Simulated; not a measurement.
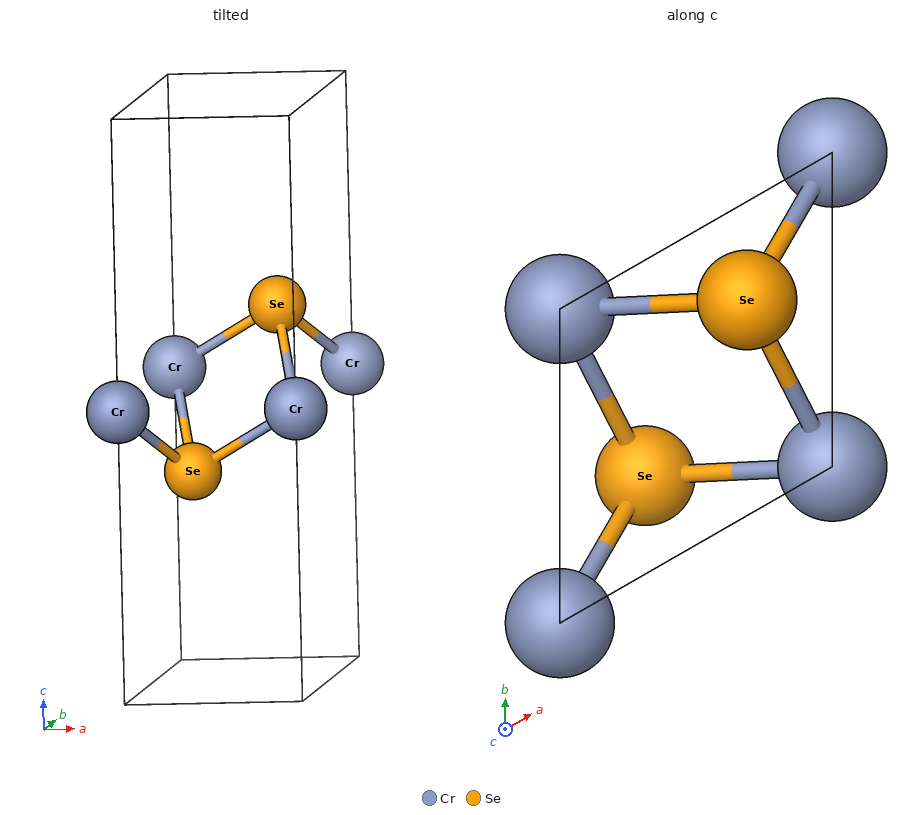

Shown here is a ball-and-stick view of the crystal, taken slightly off an axis and along the c axis. The wireframe shows the simulation cell. Cell: a = 3.315 Å, b = 3.315 Å, c = 11.285 Å, α = 94.02°, β = 94.02°, γ = 59.97°.

Characterise what is shown.

Chemical formula CrSe2. Cell content 1 Cr, 2 Se; Z = 1. Cr is linked to six Se in an octahedral arrangement at about 2.4 Å. Each Se atom is coordinated by three Cr in a trigonal pyramidal arrangement at about 2.4 Å. The contacts within bonding distance build CrSe2 layers parallel to (001).

The model was built from a structure listed in the Materials Project. The cell was then strained or its atoms displaced on purpose. It was run through an electronic-structure code as a DFT input.

At this level of theory the cell isn't at rest (forces up to 0.7 eV/Å), so its distances can differ from those at equilibrium, the more so the softer the solid.

The run behind this (3 atoms in its input) took 8.2 s of wall time on 2 threads of Intel Xeon Platinum 8488C (Sapphire Rapids), with a peak memory of 0.58 GiB. The host was shared, so the time is rough. The program was a development build.
